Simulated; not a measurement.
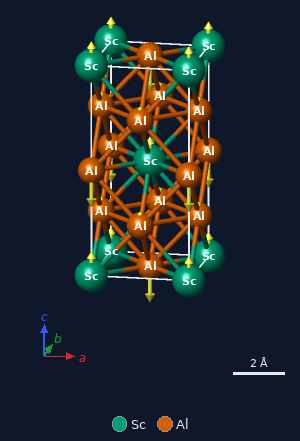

One vibrational mode of a crystal of ScAl3 relaxed at 5 GPa at the zone centre. The yellow arrows are the displacements of the atoms (eigenvector over the root of the mass), of arbitrary overall length and sign. The picture is a ball-and-stick view of the conventional cell (2 times the calculation's cell), seen slightly off an axis. Lengths and directions refer to the drawn axes.

All numbers below come from an electronic-structure code, DFT PBEsol, scalar-relativistic, plane waves, PAW.

Input file:
```yaml
crystal:
  lattice:
    - [-1.9640050538, 1.9640050538, 4.2874559558]
    - [1.9640050538, -1.9640050538, 4.2874559558]
    - [1.9640050538, 1.9640050538, -4.2874559558]
  atoms:
    - { symbol: Sc, position: [0.0, 0.0, 0.0] }
    - { symbol: Al, position: [0.75, 0.25, 0.5] }
    - { symbol: Al, position: [0.25, 0.75, 0.5] }
    - { symbol: Al, position: [0.5, 0.5, 0.0] }
basis:
  ecutwfc: 420
kpoints:
  mp_grid: { grid: [16, 16, 16] }
hamiltonian:
  xc: pbesol
scf:
  occupations: { method: fermi_dirac, width: 0.15 }
output:
  eigenvalues: true
phonons:
  method: dfpt
  eigenvectors: true
```

Command:
```bash
dft run input.yaml --threads 1 --pin off --max-ram 3072MiB --backend cpu --events-out ev --progress --plain --runs-dir out
```

The frequencies depend somewhat on the k-mesh and the smearing.

### Give the symmetry, activity and frequency of this mode.

This is the A₂u mode at 5.02 THz, the lowest optical level, infrared-active by symmetry. The Al (2b) sublattice moves against the Sc and Al (4d) sublattices, along c; the kinetic energy is shared as Al 76 %, Sc 24 %. In this calculation the crystal has no gap, so free carriers would screen its infrared response.

Run time: the PBEsol phonon run behind this took 7 min (wall time) on one thread of AMD EPYC 7R43 (Zen 3), with a peak memory of 2.2 GiB. The host was shared, so the time is rough. The program was a development build.
